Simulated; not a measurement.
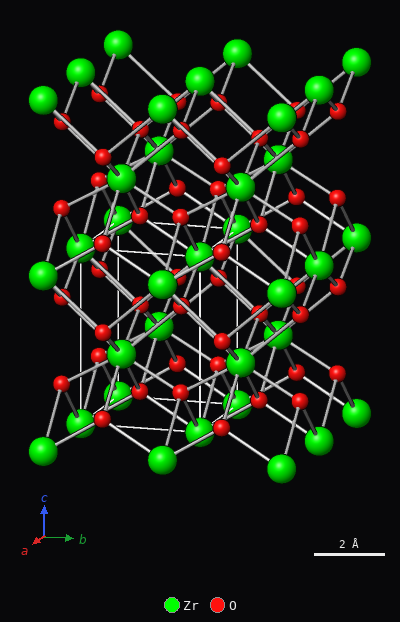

**Figure 1.** The structure (ball-and-stick view of the cell of the calculation, repeated 2 × 2 × 2, seen slightly off an axis). An atom can appear more than once, as a periodic image.

**Run report: ZrO₂, single-point calculation**

The run: single-point calculation of ZrO₂ (6 atoms in the cell). Method and program: DFT, PBEsol, plane waves, PAW, PAW set soft_1, no spin polarisation.

The structure derives from an entry of the Crystallography Open Database. Some settings of this run were made unusual or wrong on purpose.

The input:
```yaml
crystal:
  lattice:
    - [3.584447277, 0.0, 0.0]
    - [0.0, 3.584447277, 0.0]
    - [0.0, 0.0, 5.1787650256]
  atoms:
    - { symbol: Zr, position: [0.0059229863, 0.0021631925, 0.0] }
    - { symbol: Zr, position: [0.5059229863, 0.5021631925, 0.5] }
    - { symbol: O, position: [-0.0347054902, 0.4859392548, 0.2012337778] }
    - { symbol: O, position: [0.0009338435, 0.5017266674, 0.7012337778] }
    - { symbol: O, position: [0.4652945098, -0.0140607452, 0.2987662222] }
    - { symbol: O, position: [0.5009338435, 0.0017266674, 0.7987662222] }
basis:
  ecutwfc: 520.0
kpoints:
  mp_grid: { grid: [6, 6, 6] }
hamiltonian:
  xc: pbesol
  pseudopotentials: { kind: paw, paw: { folder: soft_1 } }
scf:
  occupations: { method: fixed }
  max_iter: 100
output:
  forces: true
  eigenvalues: true
  stress: true
```

Run on 2 threads of Arm Neoverse V1, 24 GiB of memory available, shared host.

Launch command:
```bash
dft run input.yaml --threads 2 --pin off --max-ram 4096MiB --backend cpu --events-out ev --progress --plain --runs-dir out
```

The program's output:
```
Warning: [file] the record states the generating functional pbe (its physics header spells it `PBE`), which answers neither for hamiltonian.xc's functional nor for the pbesol family's — results may be inconsistent (PPs are generated against a specific XC)
Warning: [file] the record states the generating functional pbe (its physics header spells it `PBE`), which answers neither for hamiltonian.xc's functional nor for the pbesol family's — results may be inconsistent (PPs are generated against a specific XC)
Engine: dft, aarch64-unknown-linux-gnu
Pseudopotentials: kind: paw
Pseudopotential: Zr, paw, valence charge 12, recommended cutoff 420 eV (normal), [file]
Pseudopotential: O, paw, valence charge 6, recommended cutoff 420 eV (normal), [file]
Functional definition: PBEsol
  exchange = pbesol_x
  correlation = pbesol_c
Crystal: 6 atoms, lattice volume = 66.538 Å³
Basis set: ecut = 520 eV, 1819 PW (Γ), exchange–correlation on 54×54×80 points (8 copies of the dense FFT grid, shifted against one another)
Bands: 30, of which v1, the nominal top of the filled ones, is band 24 counted from 1 (23 counted from 0)
Symmetry: 2 space group operations
Space group: Pc (ITA 7), of the structure as read, at distance tolerance 4.1e-5 Å
k-points: 80 of 216 (time reversal used)
Non-local potential: Zr, projectors of the file, l = 0: 3, l = 1: 2, l = 2: 2, l = 3: 1
Non-local potential: O, projectors of the file, l = 0: 2, l = 1: 2, l = 2: 1
PAW form: soft (Blöchl's): semilocal exchange-correlation on the pseudo side does not see the compensation charge
PAW frozen core: Zr, regenerated for the run's functional, and the local potential with it (the file was generated under x = pbe(κ = 0.804, μ = 0.2195149727645171), c = pbe(β = 0.06672455060314922))
PAW frozen core: O, regenerated for the run's functional, and the local potential with it (the file was generated under x = pbe(κ = 0.804, μ = 0.2195149727645171), c = pbe(β = 0.06672455060314922))
PAW one-centre angular grid: Zr, 590 points (default); XC on 64 Gauss nodes
PAW one-centre angular grid: O, 110 points (default); XC on 64 Gauss nodes
Initial density: superposition of atomic densities (chi_scale 0.1, normalization cell, long waves kept (reshape's long-wave potential 0.00 eV rms))
Initial wavefunctions: pseudopotential atomic-orbital guess
Functional: x = pbesol(κ = 0.804, μ = 0.12345679012345678), c = pbesol(β = 0.046)
SCF iter   1: F=—  HF=-10511.569705 eV  |F-HF|=—  |Δ(HF+E_count)|=         —  Δρ=5.40e-2  dr2=1.63e0  ethr=3.10e-3  ⟨swp⟩=4.0  Hψ=8977  notcnv=0  defer=178
preconditioner: auto → Resta (q_TF=auto, 2.584 Å⁻¹)  ε∞=4.2  [insulator: Δε(μ)=4.160 eV  Ē_g=16.871 eV  n_scr=20 (ndim 8)  ℏωp=30.2 eV  f_vac=0.000  ε∞_Penn≈4.2]
SCF iter   2: F=—  HF=-10511.458527 eV  |F-HF|=—  |Δ(HF+E_count)|=   1.11e-1  Δρ=3.20e-2  dr2=4.91e-1  ethr=3.10e-3  ⟨swp⟩=1.9  Hψ=3188  notcnv=0  defer=313
SCF iter   3: F=—  HF=-10511.443344 eV  |F-HF|=—  |Δ(HF+E_count)|=   1.52e-2  Δρ=1.49e-2  dr2=1.58e-1  ethr=1.02e-3  ⟨swp⟩=2.1  Hψ=3492  notcnv=0  defer=107
automatic band count: iteration 3 solves 28 bands in place of 30: the levels show a gap, and the empty bands left out lie too high to hold charge; the band table lists the bands solved (type scf.n_extra_bands for more)
SCF iter   4: F=—  HF=-10511.414118 eV  |F-HF|=—  |Δ(HF+E_count)|=   2.92e-2  Δρ=3.06e-3  dr2=5.61e-3  ethr=3.29e-4  ⟨swp⟩=2.0  Hψ=3681  notcnv=0  defer=159
SCF iter   5: F=—  HF=-10511.417286 eV  |F-HF|=—  |Δ(HF+E_count)|=   3.17e-3  Δρ=6.47e-4  dr2=2.55e-4  ethr=1.17e-5  ⟨swp⟩=2.1  Hψ=3363  notcnv=0  defer=160
SCF iter   6: F=—  HF=-10511.417451 eV  |F-HF|=—  |Δ(HF+E_count)|=   1.65e-4  Δρ=1.95e-4  dr2=2.02e-5  ethr=5.31e-7  ⟨swp⟩=2.0  Hψ=3622  notcnv=0  defer=21
SCF iter   7: F=—  HF=-10511.417490 eV  |F-HF|=—  |Δ(HF+E_count)|=   3.86e-5  Δρ=1.61e-4  dr2=1.42e-5  ethr=4.22e-8  ⟨swp⟩=2.0  Hψ=3558  notcnv=0
SCF iter   8: F=-10511.417487 eV  HF=-10511.417487 eV  |F-HF|=1.36e-7  |Δ(HF+E_count)|=   2.62e-6  Δρ=1.45e-5  dr2=5.43e-8  ethr=2.08e-10  ⟨swp⟩=6.0  Hψ=12337  notcnv=0
SCF 1 converged in 8 iterations: F = -10511.417487 eV  dr2 = 5.43e-8
  greatest PAW one-centre occupation: 0.996 electrons in one spin orbital (limit 2), on the Zr atom at site 1 (counted from 0), in its partial waves of l = 0
SCF converged after 8 iterations
Free energy (F): -10511.417487 eV
Harris-Foulkes:  -10511.417487 eV  (|F-HF|=1.36e-7)
Internal energy: -10511.417487 eV  (E = F + TS)
E sigma→0 (E₀):  -10511.417487 eV
Fermi energy:    11.179031 eV
--- Per-component energies (eV) ---
  E_band       = -139.188283
  E_kinetic    = 1310.020183
  E_local      = -2263.113458  (includes V_loc(G=0)·N_el)
  E_nonlocal   = 358.123118
  E_hartree    = 775.692673
  E_xc         = -594.165113
  E_vxc        = -733.021940  (∫ρ·V_xc dr)
  E_paw        = -6446.358874  (= ΣΔE_a)
  E_vpaw       = -362.582369  (= ΣTr[D̂ρ^β])
  E_aug_tail   = 0.000819  (compensation charges beyond the density's cutoff)
  E_ewald      = -3652.089429
  E_core_change = 0.472594  (= ΣΔE_core)
  E_smearing   = -0.000000  (= −TS)
  E_closure    = 0.000000  (closes the sum)
  Σ components = -10511.417487   (vs F -10511.417487, Δ=0.00e0)
--- Forces (eV/Å), atoms counted from 1 ---
  atom   1  Zr    -0.10872867    -0.48009943    -0.13657334
  atom   2  Zr    -0.10872867    -0.48009943     0.13657334
  atom   3  O      0.10619515     0.54550333    -0.06415479
  atom   4  O      0.00250925    -0.06540671     0.03525062
  atom   5  O      0.10619515     0.54550333     0.06415479
  atom   6  O      0.00250925    -0.06540671    -0.03525062
  max |Σ_I F_I| component: 4.86e-5 eV/Å
--- Stress (GPa, compression-positive) ---
        1.276523      -0.216721       0.000000
       -0.216721       0.376974       0.000000
        0.000000       0.000000       0.366689
  P = ⅓ Tr σ = 0.6734 GPa (6.734 kbar)
--- Band table (eV; the first three rows and the last of 80) ---
  k-point 0: bands = ["-36.0063", "-35.9470", "-14.6720", "-14.1096", "-14.0890", "-13.9437", "-13.9265", "-13.9248", "-6.3371", "-5.0508", "-4.3333", "-4.0786", "6.1095", "6.4650", "6.6280", "6.6448", "8.7055", "8.7316", "9.8203", "9.9050", "10.5488", "11.0752", "11.0825", "11.1168", "15.3208", "15.7234", "16.4241", "16.4859"]
  k-point 1: bands = ["-36.0024", "-35.9510", "-14.6303", "-14.1029", "-14.0785", "-13.9953", "-13.9380", "-13.9353", "-6.2103", "-4.9924", "-4.4886", "-4.1449", "6.3420", "6.5797", "6.7113", "6.8621", "8.3658", "8.4168", "10.0044", "10.1429", "10.2519", "10.6762", "11.1054", "11.1148", "15.3899", "15.8375", "16.3812", "16.4573"]
  k-point 2: bands = ["-35.9916", "-35.9619", "-14.5125", "-14.1648", "-14.0521", "-14.0447", "-13.9696", "-13.9652", "-5.8631", "-4.8809", "-4.8274", "-4.3356", "6.8441", "6.9206", "7.0319", "7.5251", "7.8037", "7.8735", "9.1120", "9.6875", "10.5010", "10.5542", "11.1427", "11.1548", "15.5784", "16.1089", "16.1578", "16.4964"]
  k-point 79: bands = ["-35.9406", "-35.9402", "-14.4796", "-14.4778", "-14.4689", "-14.4665", "-14.1028", "-14.1011", "-4.5269", "-4.4991", "-4.4915", "-4.4834", "6.8629", "6.8743", "7.1917", "7.1962", "9.2181", "9.3024", "9.3585", "9.3708", "9.8693", "9.9144", "11.1460", "11.1727", "16.4181", "16.4438", "16.7971", "16.8305"]
```

Outcome:

- outcome: converged
- space group (tolerance 0.01 Å): Pc (7)
- electrons treated: 48
- free energy: −10511.4175 eV
- Fermi energy: 11.179 eV
- gap on the k-point mesh: 4.14 eV
- pressure: 0.67 GPa
- largest force (length of the vector): 0.559 eV/Å
- wall time: 10 s (CPU time 20 s)
- peak memory: 0.4 GiB

Notes:

The input was spoiled on purpose: fixed occupations whatever the gap (`scf.occupations`). It did no harm here: the run converged to the energy of the sound run within 1 meV per atom. Warnings of the run: the PAW datasets were made with another functional.
